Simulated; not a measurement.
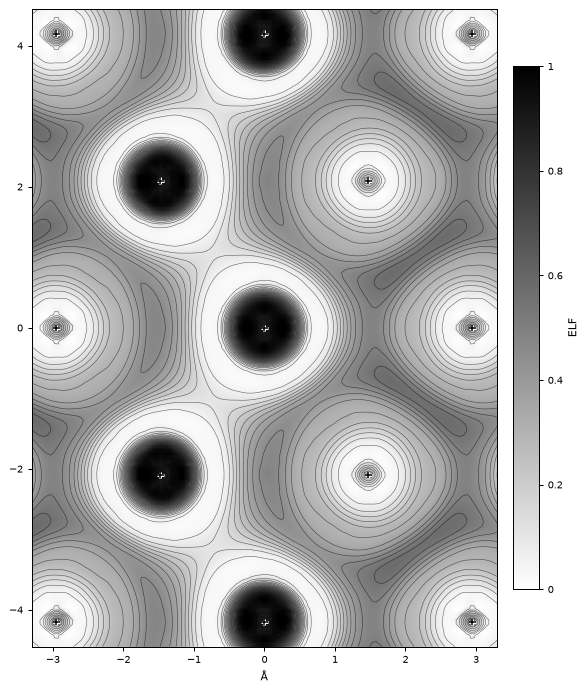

The electron localisation function on a plane through atoms (crosses mark nuclei in the plane).

Computed with an electronic-structure code, DFT PBEsol, scalar-relativistic, plane waves, PAW.

Candidates:
A. LiGa, a = 5.90 Å, b = 5.90 Å, c = 5.90 Å, α = 90.00°, β = 90.00°, γ = 90.00°. Space group Fd-3m; changed on purpose from its base cell (volume × 0.88); computed pressure about 8 GPa in this cell.
B. BeBr2, a = 5.84 Å, b = 10.84 Å, c = 5.51 Å, α = 90.00°, β = 90.00°, γ = 90.00°. Space group Ibam.
C. NaWO3, a = 3.88 Å, b = 3.88 Å, c = 3.88 Å, α = 90.00°, β = 90.00°, γ = 90.00°. Space group Pm-3m; computed without spin polarisation.

> Which system is this?

Candidate A: LiGa on the (011) plane of the conventional cell, which holds Li and Ga. Li–Ga (2.55 Å): the ELF is about 0.40 at the midpoint. Li–Li (2.55 Å): the ELF is about 0.10 at the midpoint; no shared electron pair shows on this line.

Cost: 3 timed runs behind this (PBEsol single point; inputs of 4 to 6 atoms) needed 5.4 to 97 s of wall time each, on one thread of Arm Neoverse V1 or Arm Neoverse V2. The hosts were shared, so the times are rough. The program was a development build.
